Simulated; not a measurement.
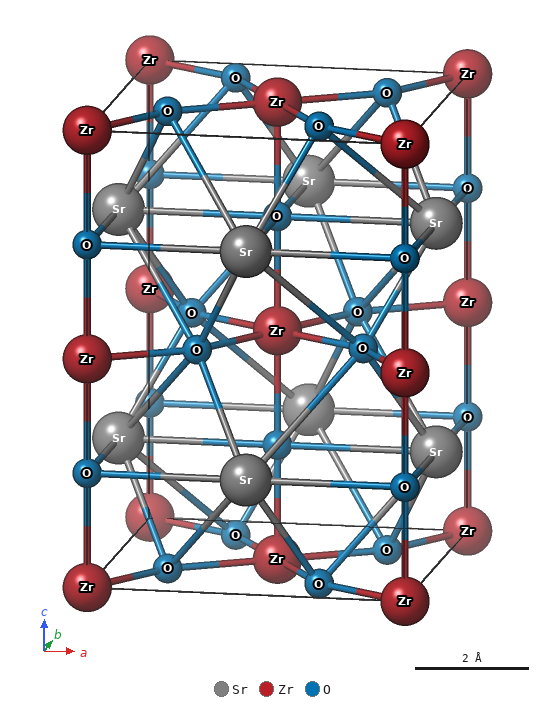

The figure gives a ball-and-stick picture of the atoms, viewed slightly off an axis. The wireframe shows the conventional unit cell.

SrZrO₃, space group I4/mcm (No. 140), a = 5.772 Å, b = 5.772 Å, c = 8.356 Å, α = 90.00°, β = 90.00°, γ = 90.00°. Origin of the cell: a structure listed in the Materials Project. Earlier steps of the study, as a rule a relaxation of our own, may have changed the cell and positions, so they can lie some per cent off the listed ones. It was the input of a calculation with the program.

This one geometry was computed with an electronic-structure code (DFT, plane waves, PAW) at five levels of theory: r2SCAN, HSE06, PBE with spin-orbit coupling, PBE and PBE0. It was relaxed beforehand with r2SCAN.

### Which level gives the highest pressure at this volume, and what does that say about its equilibrium volume?

Highest: PBE with spin-orbit coupling (2.8 GPa) and PBE (2.8 GPa), which points to the largest equilibrium volume. Lowest, with the smallest volume: HSE06 (-1.3 GPa) and PBE0 (-1.3 GPa). Levels within 0.5 GPa of each other can't be told apart.

### How does the band gap change with the level of theory?

PBE with spin-orbit coupling: a gap of 3.69 eV, indirect; PBE: a gap of 3.72 eV, indirect; r2SCAN: a gap of 4.23 eV, indirect; HSE06: a gap of 5.22 eV, indirect; PBE0: a gap of 5.98 eV, indirect.

### Collect the results in a table.

| level | cutoff (eV) | k-mesh of the run's cell | gap (eV) | pressure (GPa) |
| --- | --- | --- | --- | --- |
| r2SCAN | 500 | 6×6×6 | 4.23 | 0.0 |
| HSE06 | 420 | 4×4×4 | 5.22 | -1.3 |
| PBE with spin-orbit coupling | 420 | 6×6×6 | 3.69 | 2.8 |
| PBE | 420 | 6×6×6 | 3.72 | 2.8 |
| PBE0 | 420 | 4×4×4 | 5.98 | -1.3 |

Gaps are taken on the k-mesh or band path of each run.

Timing: 5 timed runs behind this (inputs of 10 atoms) needed 5.1 to 74 s of wall time each (median 16 s), on 4 threads of Intel Xeon 6975P-C (Granite Rapids). For example: r2SCAN single point, 5.1 s; PBE band structure, 5.5 s; HSE06 single point, 74 s; PBE0 single point, 74 s. Launch command: `dft run input.yaml --threads 4 --pin off --max-ram 6451MiB --backend cpu --events-out ev --progress --plain --runs-dir out`. The times give a sense of scale, and aren't a controlled comparison. The hosts were shared, so the times are rough. The program was a development build.
